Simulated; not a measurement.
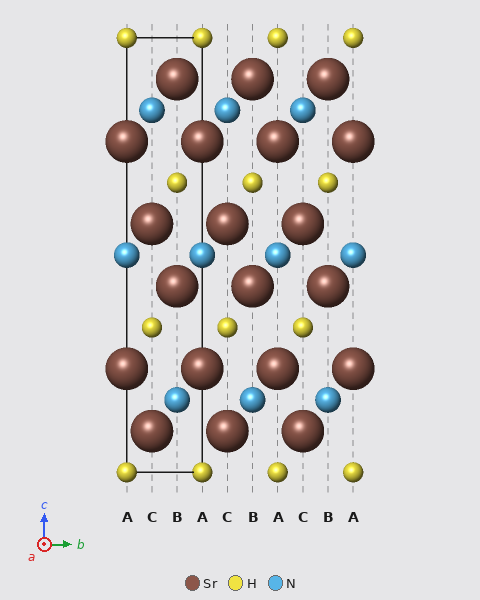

The picture looks along a close-packed row of the hexagonal mesh; c points upwards. The dashed lines mark the three columns A (0, 0), B (1/3, 2/3) and C (2/3, 1/3). The sequence starts with the first layer at or above the cell's origin.

Sr2HN (space group R-3m, No. 166). Coordinates: the end point of a relaxation with the program, DFT PBE, scalar-relativistic, plane waves, PAW.

Q: Read off the stacking sequence over one period.

A: H(A) – Sr(C) – N(B) – Sr(A) – H(C) – Sr(B) – N(A) – Sr(C) – H(B) – Sr(A) – N(C) – Sr(B) (twelve layers in 19.04 Å).

Timing: the PBE cell relaxation behind this (4 atoms in its input) took 47 s (wall time) on one thread (processor not recorded). The program was a development build.
